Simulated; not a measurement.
BiTe: several calculations on one system

Part 1: Vibrations

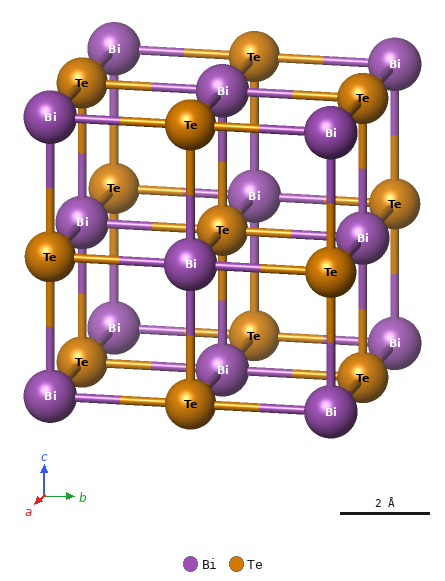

Lattice vibrations of crystalline BiTe, space group Fm-3m (No. 225), at the zone centre. A ball-and-stick model of the conventional cell (4 times the calculation's cell), seen slightly off an axis. Lengths and directions refer to the drawn axes.

Theory: DFT PBE, scalar-relativistic, plane waves, PAW.

The input:
```yaml
crystal:
  lattice:
    - [0.0, 3.2548796336, 3.2548796336]
    - [3.2548796336, 0.0, 3.2548796336]
    - [3.2548796336, 3.2548796336, 0.0]
  atoms:
    - { symbol: Bi, position: [0.0, 0.0, 0.0] }
    - { symbol: Te, position: [0.5, 0.5, 0.5] }
basis:
  ecutwfc: 420
kpoints:
  mp_grid: { grid: [12, 12, 12] }
hamiltonian:
  xc: pbe
scf:
  occupations: { method: fermi_dirac, width: 0.15 }
output:
  eigenvalues: true
phonons:
  method: dfpt
  eigenvectors: true
```

Run as
```bash
dft run input.yaml --threads 1 --pin off --max-ram 3072MiB --backend cpu --events-out ev --progress --plain --runs-dir out
```

The frequencies depend somewhat on the k-mesh and the smearing.

**Which optical modes does it have, at what frequencies, and is it stable there?**

The calculation's cell holds 2 atoms, so there are 3 optical modes, in 1 level. The optical modes span T₁u. No level is unstable.

```csv
level,symmetry,frequency (cm⁻¹),activity
1,T₁u,85,infrared-active
```

In this calculation the crystal has no gap, so free carriers would screen its infrared response.

The displacement patterns (one member of each degenerate set):

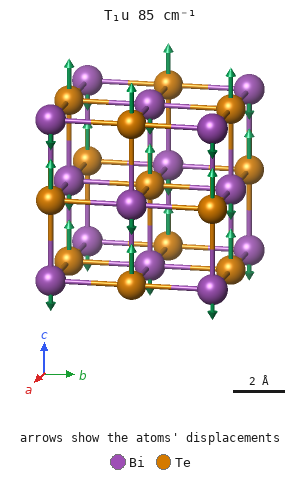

Part 2: Vibrations

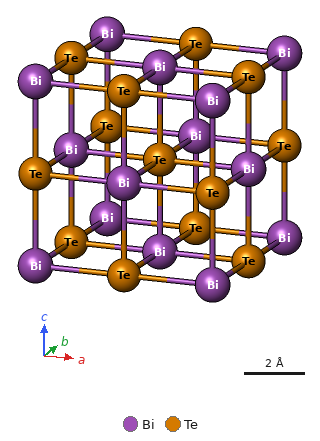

Normal modes of a crystal of BiTe, space group Fm-3m (No. 225), at the zone centre. Style: ball-and-stick. Shown: the conventional cell (4 times the calculation's cell), slightly off an axis. Lengths and directions refer to the drawn axes.

All numbers below come from DFT r2SCAN, scalar-relativistic, plane waves, PAW.

The input:
```yaml
crystal:
  lattice:
    - [0.0, 3.2374665947, 3.2374665947]
    - [3.2374665947, 0.0, 3.2374665947]
    - [3.2374665947, 3.2374665947, 0.0]
  atoms:
    - { symbol: Bi, position: [0.0, 0.0, 0.0] }
    - { symbol: Te, position: [0.5, 0.5, 0.5] }
basis:
  ecutwfc: 500
kpoints:
  mp_grid: { grid: [12, 12, 12] }
hamiltonian:
  xc: r2scan
scf:
  occupations: { method: fermi_dirac, width: 0.15 }
output:
  eigenvalues: true
phonons:
  method: dfpt
  eigenvectors: true
```

Run as
```bash
dft run input.yaml --threads 1 --pin off --max-ram 3072MiB --backend cpu --events-out ev --progress --plain --runs-dir out
```

The frequencies depend somewhat on the k-mesh and the smearing.

Question: Give the spectrum at this point.

Answer: The calculation's cell holds 2 atoms, so there are 3 optical modes, in 1 level. The optical modes span T₁u. No level is unstable.

| level | symmetry | frequency (cm⁻¹) | activity |
| --- | --- | --- | --- |
| 1 | T₁u | 91 | infrared-active |

In this calculation the crystal has no gap, so free carriers would screen its infrared response.

The displacement patterns (one member of each degenerate set):

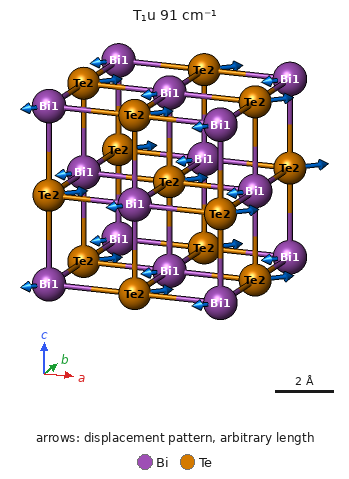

Part 3: Softest mode

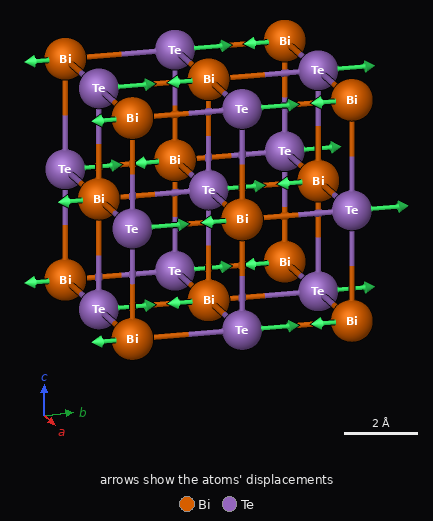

The lowest optical mode of a crystal of BiTe, space group Fm-3m (No. 225), at the zone centre. The green arrows give the relative displacements of the atoms. The picture is a ball-and-stick view of the conventional cell (4 times the calculation's cell), seen slightly off an axis. Lengths and directions refer to the drawn axes.

All numbers below come from DFT LDA, scalar-relativistic, plane waves, PAW. (plane-wave cutoff 420 eV; k-point mesh 12 × 12 × 12; occupations fermi dirac; smearing width 0.15 eV; no spin polarisation)

The frequencies depend somewhat on the k-mesh and the smearing.

### Is this crystal at a minimum with respect to the drawn distortion?

Yes: this softest mode has a real frequency, and so have all others here. That speaks for this wave vector alone: the rest of the zone isn't judged here. This is the T₁u mode (triply degenerate; one member of the set is drawn) at 100 cm⁻¹, the only optical level, infrared-active by symmetry. The Te sublattice moves against the Bi sublattice, along b; it stretches short Bi–Te bonds (3.18 Å); the kinetic energy is shared as Te 62 %, Bi 38 %. In this calculation the crystal has no gap, so free carriers would screen its infrared response.

Wall time of the runs: PBE phonon run, 38 s on one thread of Intel Xeon 6975P-C (Granite Rapids); LDA phonon run, 48 s on one thread of Intel Xeon at 2.7 GHz; r2SCAN phonon run, 4 min on one thread of Intel Xeon at 2.7 GHz. This isn't a like-for-like benchmark. The hosts were shared with other jobs. The program was a development build.
